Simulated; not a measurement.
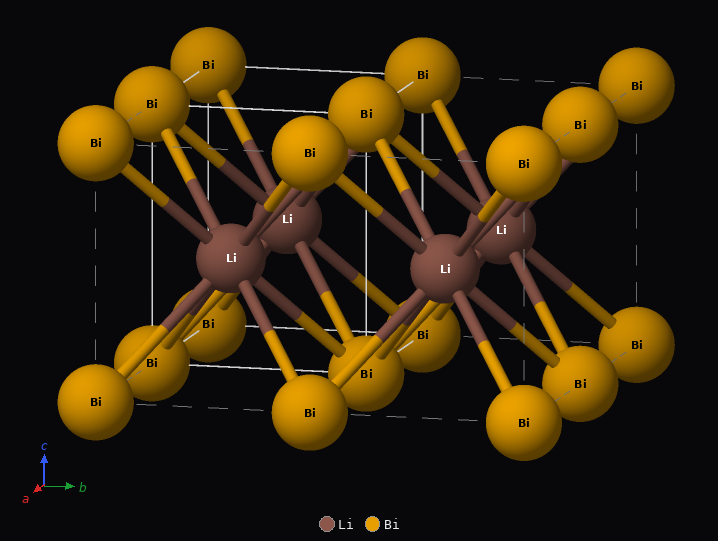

The crystal in a ball-and-stick representation, seen slightly off an axis. A block of 2×2×1 cells is shown, with one conventional unit cell in solid outline. Cell: a = 3.513 Å, b = 3.513 Å, c = 4.181 Å, α = 90.00°, β = 90.00°, γ = 90.00°.

Formula: LiBi. It belongs to space group P4/mmm (No. 123) and has a primitive tetragonal lattice. The cell has 2 atoms, namely 1 Li, 1 Bi. Around each Li lie eight Bi in a distorted cubic arrangement at about 3.2 Å. The coordination shell of Bi holds eight Li in a distorted cubic arrangement at about 3.2 Å. The bonds build a three-dimensional framework.

The cell started as a structure listed in the Materials Project. The cell was then strained or its atoms displaced on purpose. A calculation with the program used it as input.

The PBE single point behind this (2 atoms in its input) needed 3.3 s (wall time) on one thread (processor not recorded). The program was a development build.
